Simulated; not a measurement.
Geometry relaxation of Cu$_{3}$Pt (part 1 of 2)

System: Cu$_{3}$Pt (Pm-3m, 4 atoms in the cell).
Method: DFT r2SCAN, scalar-relativistic, plane waves, PAW, no spin polarisation.

The structure derives from an entry of the Crystallography Open Database.

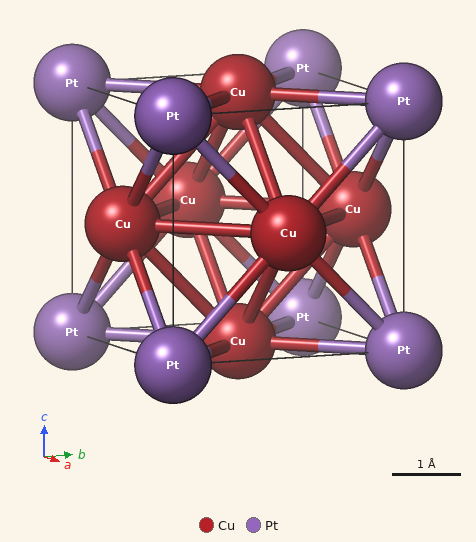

Fig. 1: The starting structure (ball-and-stick view of the cell of the calculation, seen slightly off an axis). An atom can appear more than once, as a periodic image.

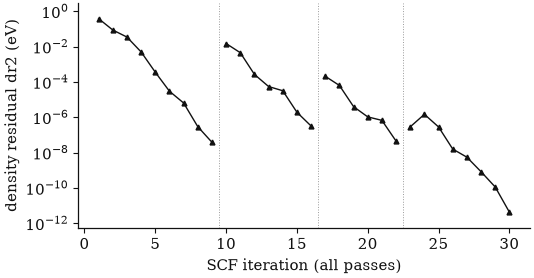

Fig. 2: Convergence of the self-consistent field: density residual dr2 against the SCF iteration. The dotted lines part the SCF passes of the relaxation: geometry steps, rejected trials and re-solves on a re-selected basis. The passes take 9, 7, 6 and 8 iterations.

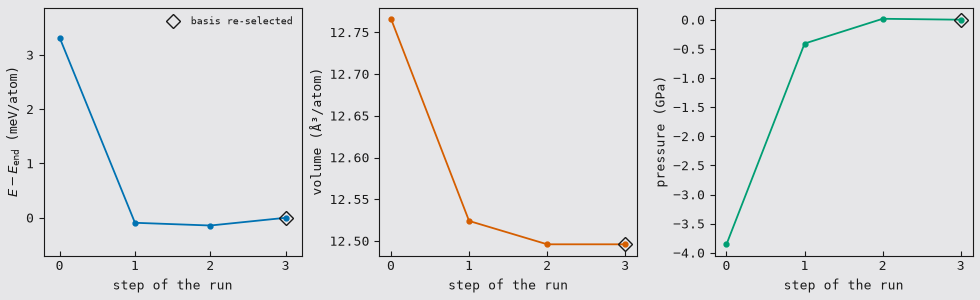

Fig. 3: Progress of the relaxation, step by step (the first geometry is step 0 here and step 1 in the log).

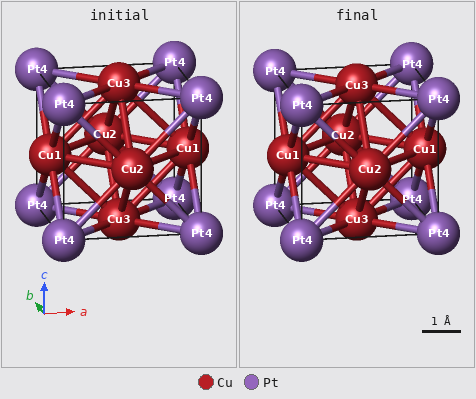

Fig. 4: Before (left) and after (right) the relaxation, at one scale (ball-and-stick view of the cell of the calculation, seen slightly off an axis). No atom moves by more than 0.005 Å relative to the cell. The drawn cell changes as follows: a = b = c 3.710 → 3.684 Å (−0.7 %); the volume changes by −2.1 %. Distances before and after: Cu1–Pt4 2.623 → 2.605 Å, Cu1–Cu2 2.623 → 2.605 Å. The space group stays Pm-3m (No. 221). After 2 geometry steps the energy has fallen by 3.5 meV per atom. All forces vanish by symmetry, so only the cell relaxes. Pressure: −3.85 GPa at the start and 0.00 GPa at the end. A last SCF at the same geometry on a re-selected plane-wave basis shifts the energy by +0.1 meV per atom. (Atoms are counted from 1 in the order of the input.)

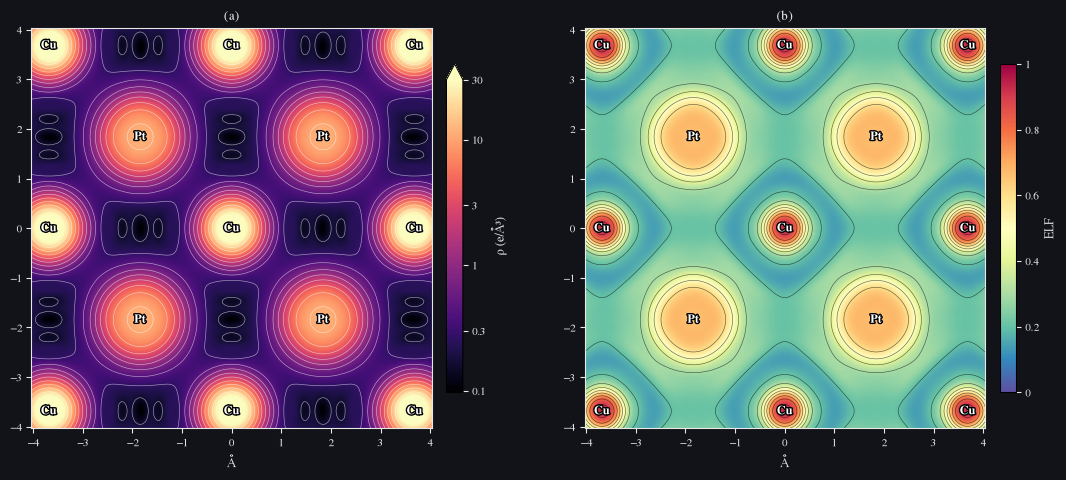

Fig. 5: (a) valence electron density; (b) ELF on the (100) plane of the conventional cell. The section cuts through Cu and Pt sites. Cu–Pt (2.60 Å): the density is about 0.38 e/Å³ at the midpoint; the ELF is about 0.30 at the midpoint (no shared electron pair). Away from the nuclei the density in this plane falls to 0.1 e/Å³ at its lowest. The strong features right at Cu and Pt lie inside the PAW spheres (semicore, d or f shells) and say nothing about bonding. The fields are those of the smooth PAW valence density.

The input that produced these results follows, with the program's output.

Input file:
```yaml
crystal:
  lattice:
    - [3.71, 0.0, 0.0]
    - [0.0, 3.71, 0.0]
    - [0.0, 0.0, 3.71]
  atoms:
    - { symbol: Cu, position: [0.0, 0.5, 0.5] }
    - { symbol: Cu, position: [0.5, 0.0, 0.5] }
    - { symbol: Cu, position: [0.5, 0.5, 0.0] }
    - { symbol: Pt, position: [0.0, 0.0, 0.0] }
basis:
  ecutwfc: 500
kpoints:
  mp_grid: { grid: [12, 12, 12] }
hamiltonian:
  xc: r2scan
scf:
  occupations: { method: gaussian, width: 0.1 }
output:
  forces: true
  stress: true
  eigenvalues: true
  write_density: true
  write_potential: true
  elf: true
  volumetric_format: npy
relax:
  adjacent_minimum: "off"
  f_tol: 0.005
  max_steps: 80
  cell: { stress_tol: 0.05 }
```

Launched with:
```bash
dft run input.yaml --threads 1 --pin off --max-ram 2560MiB --backend cpu --events-out ev --progress --plain --runs-dir out
```

The program's output:
```
Engine: dft, aarch64-unknown-linux-gnu
Pseudopotentials: kind: paw
Pseudopotential: Cu, paw, valence charge 19, recommended cutoff 500 eV (meta_gga), Cu.paw
Pseudopotential: Pt, paw, valence charge 18, recommended cutoff 500 eV (meta_gga), Pt.paw
Functional definition: r2SCAN
  parameter k0 = 0.174
  parameter k1 = 0.065
  parameter a1 = 4.9479
  exchange = r2scan_x(k0 = k0, k1 = k1, a1 = a1)
  correlation = r2scan_c
Crystal: 4 atoms, lattice volume = 51.065 Å³
Basis set: ecut = 500 eV, 1309 PW (Γ), exchange–correlation on 120×120×120 points (64 copies of the dense FFT grid, shifted against one another)
Bands: 45, of which v1, the nominal top of the filled ones, is band 38 counted from 1 (37 counted from 0)
Symmetry: 48 space group operations
Space group: Pm-3m (ITA 221), of the structure as read, at distance tolerance 3.7e-5 Å
k-points: 84 of 1728
Non-local potential: Cu, projectors of the file, l = 0: 3, l = 1: 2, l = 2: 3, l = 3: 1
Non-local potential: Pt, projectors of the file, l = 0: 3, l = 1: 2, l = 2: 2, l = 3: 1
PAW form: soft (Blöchl's): semilocal exchange-correlation on the pseudo side does not see the compensation charge
PAW frozen core: Cu, regenerated for the run's functional (the file was generated under x = pbe(κ = 0.804, μ = 0.2195149727645171), c = pbe(β = 0.06672455060314922))
PAW frozen core: Pt, regenerated for the run's functional (the file was generated under x = pbe(κ = 0.804, μ = 0.2195149727645171), c = pbe(β = 0.06672455060314922))
PAW one-centre angular grid: Cu, 590 points (default); XC on 160 Gauss nodes
PAW one-centre angular grid: Pt, 590 points (default); XC on 160 Gauss nodes
Initial density: superposition of atomic densities (neutral atoms: chi_scale 0, normalization atom), corrected by the library's trained network
Initial wavefunctions: pseudopotential atomic-orbital guess
Functional: x = r2scan, c = r2scan; τ floored in thin density (d = 2e-4 eV/Å³)
SCF iter   1: F=—  HF=-32431.193346 eV  |F-HF|=—  |Δ(HF+E_count)|=         —  Δρ=3.63e-2  dr2=3.79e-1  dr2_τ=1.11e-2  ethr=1.77e-3  ⟨swp⟩=5.4  Hψ=12126  notcnv=0  defer=52
preconditioner: auto → Kerker (q_TF=auto, 2.909 Å⁻¹)  [metal: Δε(μ)=0.031 eV  Ē_g=10.351 eV  σ=0.100 eV  W_gap=0.18  n_scr=18 (ndim 8)  ℏωp=34.1 eV  f_vac=0.000  D(μ)=1.34/eV (n_scr^D=6)]
SCF iter   2: F=—  HF=-32431.161546 eV  |F-HF|=—  |Δ(HF+E_count)|=   3.18e-2  Δρ=1.51e-2  dr2=8.66e-2  dr2_τ=4.85e-3  ethr=5.05e-4  ⟨swp⟩=2.0  Hψ=6511  notcnv=0  defer=168
SCF iter   3: F=—  HF=-32431.134655 eV  |F-HF|=—  |Δ(HF+E_count)|=   2.69e-2  Δρ=1.03e-2  dr2=3.45e-2  dr2_τ=1.65e-3  ethr=1.15e-4  ⟨swp⟩=2.0  Hψ=5852  notcnv=0  defer=168
SCF iter   4: F=—  HF=-32431.129263 eV  |F-HF|=—  |Δ(HF+E_count)|=   5.39e-3  Δρ=3.68e-3  dr2=4.96e-3  dr2_τ=1.36e-4  ethr=4.60e-5  ⟨swp⟩=1.0  Hψ=4255  notcnv=0  defer=168
SCF iter   5: F=—  HF=-32431.128589 eV  |F-HF|=—  |Δ(HF+E_count)|=   6.74e-4  Δρ=9.07e-4  dr2=3.54e-4  dr2_τ=9.41e-6  ethr=6.61e-6  ⟨swp⟩=2.2  Hψ=4895  notcnv=0  defer=168
SCF iter   6: F=—  HF=-32431.128917 eV  |F-HF|=—  |Δ(HF+E_count)|=   3.28e-4  Δρ=2.52e-4  dr2=2.97e-5  dr2_τ=3.53e-6  ethr=4.72e-7  ⟨swp⟩=2.0  Hψ=5631  notcnv=0  defer=168
SCF iter   7: F=—  HF=-32431.128919 eV  |F-HF|=—  |Δ(HF+E_count)|=   1.87e-6  Δρ=7.95e-5  dr2=6.43e-6  dr2_τ=2.91e-7  ethr=3.96e-8  ⟨swp⟩=2.0  Hψ=5605  notcnv=0  defer=168
SCF iter   8: F=—  HF=-32431.128920 eV  |F-HF|=—  |Δ(HF+E_count)|=   1.14e-6  Δρ=1.87e-5  dr2=2.93e-7  dr2_τ=1.48e-8  ethr=8.57e-9  ⟨swp⟩=2.0  Hψ=5337  notcnv=0  defer=168
SCF iter   9: F=-32431.128920 eV  HF=-32431.128920 eV  |F-HF|=2.64e-8  |Δ(HF+E_count)|=   1.72e-7  Δρ=7.56e-6  dr2=3.84e-8  dr2_τ=6.50e-10  ethr=1.33e-10  ⟨swp⟩=11.6  Hψ=24935  notcnv=0
SCF 1 converged in 9 iterations: F = -32431.128920 eV  dr2 = 3.84e-8
  greatest PAW one-centre occupation: 1.000 electrons in one spin orbital (limit 2), on the Pt atom at site 3 (counted from 0), in its partial waves of l = 0
relax step   1: F+E_penalty+E_count = -32431.12892022 eV  Δ(F+E_penalty+E_count) = +0.000e0 eV  max|allowed force component| = 3.266e-28 eV/Å  Δτ_max = 0.0000 Å  P = -3.854 GPa  Ω = 51.065 Å³  (9 SCF iters, dr2 threshold 1.00e-7 eV, accepted)
Crystal: 4 atoms, lattice volume = 50.096 Å³
Initial density: handed on by an earlier stage of this run
Initial wavefunctions: those handed on with the density
iter 1 solved again at ethr=1.96e-5 eV; its pass at ethr=3.10e-3 eV (dr2=1.47e-2 eV) is discarded
SCF iter   1: F=—  HF=-32431.114163 eV  |F-HF|=—  |Δ(HF+E_count)|=         —  Δρ=6.62e-3  dr2=1.49e-2  dr2_τ=2.40e-2  ethr=1.96e-5  ⟨swp⟩=1.9  Hψ=16588  notcnv=0
preconditioner: auto → Kerker (q_TF=auto, 2.918 Å⁻¹)  [metal: Δε(μ)=0.016 eV  Ē_g=10.341 eV  σ=0.100 eV  W_gap=0.09  n_scr=18 (ndim 8)  ℏωp=34.4 eV  f_vac=0.000  D(μ)=1.40/eV (n_scr^D=6)]
SCF iter   2: F=—  HF=-32431.143779 eV  |F-HF|=—  |Δ(HF+E_count)|=   2.96e-2  Δρ=4.35e-3  dr2=4.51e-3  dr2_τ=2.57e-4  ethr=1.96e-5  ⟨swp⟩=2.1  Hψ=6585  notcnv=0
SCF iter   3: F=—  HF=-32431.142465 eV  |F-HF|=—  |Δ(HF+E_count)|=   1.31e-3  Δρ=8.24e-4  dr2=2.66e-4  dr2_τ=9.37e-5  ethr=6.02e-6  ⟨swp⟩=2.0  Hψ=5578  notcnv=0
SCF iter   4: F=—  HF=-32431.142494 eV  |F-HF|=—  |Δ(HF+E_count)|=   2.89e-5  Δρ=4.29e-4  dr2=5.49e-5  dr2_τ=4.05e-6  ethr=3.54e-7  ⟨swp⟩=1.1  Hψ=3979  notcnv=0
SCF iter   5: F=—  HF=-32431.142552 eV  |F-HF|=—  |Δ(HF+E_count)|=   5.84e-5  Δρ=3.20e-4  dr2=3.17e-5  dr2_τ=4.67e-7  ethr=7.33e-8  ⟨swp⟩=2.0  Hψ=5553  notcnv=0
SCF iter   6: F=—  HF=-32431.142564 eV  |F-HF|=—  |Δ(HF+E_count)|=   1.24e-5  Δρ=8.24e-5  dr2=1.92e-6  dr2_τ=3.16e-7  ethr=4.22e-8  ⟨swp⟩=2.3  Hψ=5413  notcnv=0
SCF iter   7: F=-32431.142565 eV  HF=-32431.142565 eV  |F-HF|=4.68e-8  |Δ(HF+E_count)|=   6.80e-7  Δρ=2.30e-5  dr2=3.20e-7  dr2_τ=2.02e-8  ethr=5.33e-10  ⟨swp⟩=9.6  Hψ=29873  notcnv=0
SCF 2 converged in 7 iterations: F = -32431.142565 eV  dr2 = 3.20e-7
relax step   2: F+E_penalty+E_count = -32431.14256498 eV  Δ(F+E_penalty+E_count) = -1.364e-2 eV  max|allowed force component| = 4.983e-29 eV/Å  Δτ_max = 0.0000 Å  P = -0.407 GPa  Ω = 50.096 Å³  energy of the carried Pulay correction = +5.547e-4 eV  (7 SCF iters, dr2 threshold 4.00e-7 eV, accepted)
Crystal: 4 atoms, lattice volume = 49.984 Å³
iter 1 solved again at ethr=3.10e-7 eV; its pass at ethr=3.10e-3 eV (dr2=2.33e-4 eV) is discarded
SCF iter   1: F=—  HF=-32431.142373 eV  |F-HF|=—  |Δ(HF+E_count)|=         —  Δρ=7.73e-4  dr2=2.09e-4  dr2_τ=3.32e-4  ethr=3.10e-7  ⟨swp⟩=2.1  Hψ=13350  notcnv=0
preconditioner: auto → Kerker (q_TF=auto, 2.919 Å⁻¹)  [metal: Δε(μ)=0.017 eV  Ē_g=10.382 eV  σ=0.100 eV  W_gap=0.09  n_scr=18 (ndim 8)  ℏωp=34.4 eV  f_vac=0.000  D(μ)=1.36/eV (n_scr^D=6)]
SCF iter   2: F=—  HF=-32431.142782 eV  |F-HF|=—  |Δ(HF+E_count)|=   4.08e-4  Δρ=5.14e-4  dr2=6.31e-5  dr2_τ=3.64e-6  ethr=2.78e-7  ⟨swp⟩=2.1  Hψ=5968  notcnv=0
SCF iter   3: F=—  HF=-32431.142764 eV  |F-HF|=—  |Δ(HF+E_count)|=   1.76e-5  Δρ=1.00e-4  dr2=3.98e-6  dr2_τ=1.32e-6  ethr=8.41e-8  ⟨swp⟩=2.0  Hψ=5470  notcnv=0
SCF iter   4: F=—  HF=-32431.142765 eV  |F-HF|=—  |Δ(HF+E_count)|=   6.81e-7  Δρ=5.51e-5  dr2=1.05e-6  dr2_τ=6.62e-8  ethr=5.30e-9  ⟨swp⟩=1.0  Hψ=3780  notcnv=0
SCF iter   5: F=—  HF=-32431.142766 eV  |F-HF|=—  |Δ(HF+E_count)|=   1.04e-6  Δρ=4.20e-5  dr2=6.68e-7  dr2_τ=7.42e-9  ethr=5.33e-10  ⟨swp⟩=9.0  Hψ=28923  notcnv=0
SCF iter   6: F=-32431.142766 eV  HF=-32431.142766 eV  |F-HF|=3.31e-10  |Δ(HF+E_count)|=   1.75e-7  Δρ=9.74e-6  dr2=4.47e-8  dr2_τ=5.44e-9  ethr=5.33e-10  ⟨swp⟩=6.0  Hψ=23170  notcnv=0
SCF 3 converged in 6 iterations: F = -32431.142766 eV  dr2 = 4.47e-8
```

A run of the r2SCAN cell relaxation behind this (4 atoms in its input) took 2 min of wall time on one thread of Arm Neoverse V1, with a peak memory of 0.59 GiB. The host was shared, and the program was a development build.
